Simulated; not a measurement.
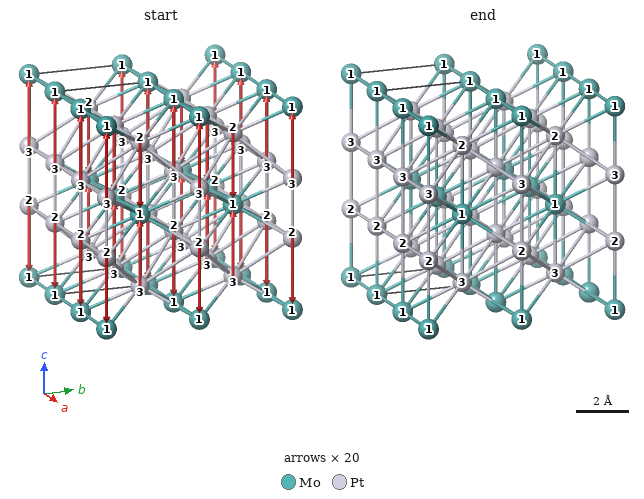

The structure of a crystal of MoPt2 (set up in Immm) (coarse preliminary run) before (left) and after (right) a relaxation, at one scale. The red arrows give the displacements (the part carried along by the change of the cell is left out), 20 times their true length.

The picture is a ball-and-stick view of the conventional cell (2 times the calculation's cell), repeated 3 × 2 × 1 with one cell outlined, seen slightly off an axis. Lengths and directions refer to the drawn axes.

Method: DFT PBEsol, scalar-relativistic, plane waves, PAW.

The input:
```yaml
crystal:
  lattice:
    - [-1.3739996695, 1.9574995291, 4.1189990092]
    - [1.3739996695, -1.9574995291, 4.1189990092]
    - [1.3739996695, 1.9574995291, -4.1189990092]
  atoms:
    - { symbol: Mo, position: [0.0, 0.0, 0.0] }
    - { symbol: Pt, position: [0.353, 0.353, 0.0] }
    - { symbol: Pt, position: [0.647, 0.647, 0.0] }
basis:
  ecutwfc: 420
kpoints:
  mp_grid: { grid: [8, 8, 8] }
hamiltonian:
  xc: pbesol
scf:
  occupations: { method: gaussian, width: 0.1 }
output:
  forces: true
  stress: true
  eigenvalues: true
relax:
  adjacent_minimum: "off"
  f_tol: 0.05
  max_steps: 80
  cell: { stress_tol: 0.5 }
```

Launched with:
```bash
dft run input.yaml --threads 2 --pin off --max-ram 5632MiB --backend cpu --events-out ev --progress --plain --runs-dir out
```

Describe what moved and what it gained.

The largest moves relative to the cell, 0.13 Å, are those of Pt2 and Pt3. Pt3 goes along +c. Mo stays in place. Cell: a 2.748 → 2.749 Å (0.0 %), b 3.915 → 3.924 Å (+0.2 %), c 8.238 → 8.262 Å (+0.3 %). Volume +0.5 %. Some distances before and after: Pt2–Pt3 2.422 → 2.697 Å, Pt2–Pt3 (another image) 2.933 → 2.792 Å, Mo1–Pt2 2.908 → 2.782 Å, Mo1–Pt2 (another image) 2.681 → 2.749 Å. The space group stays Immm (No. 71). Over 3 accepted moves (4 points after the start) the energy falls by 0.584 eV per cell of the calculation. Largest force component: 4.9 eV/Å at the start, 0.018 eV/Å at the end. The pressure goes from 11.31 to 0.41 GPa. At 1 point the geometry stayed and the basis and grid were re-selected for the new cell (energy shift of 0.1 meV per cell of the calculation at most each time).

Cost: the PBEsol cell relaxation behind this (3 atoms in its input) took 15 s of wall time on 2 threads of Arm Neoverse V2, with a peak memory of 0.4 GiB. The host was shared, so the time is rough. The program was a development build.
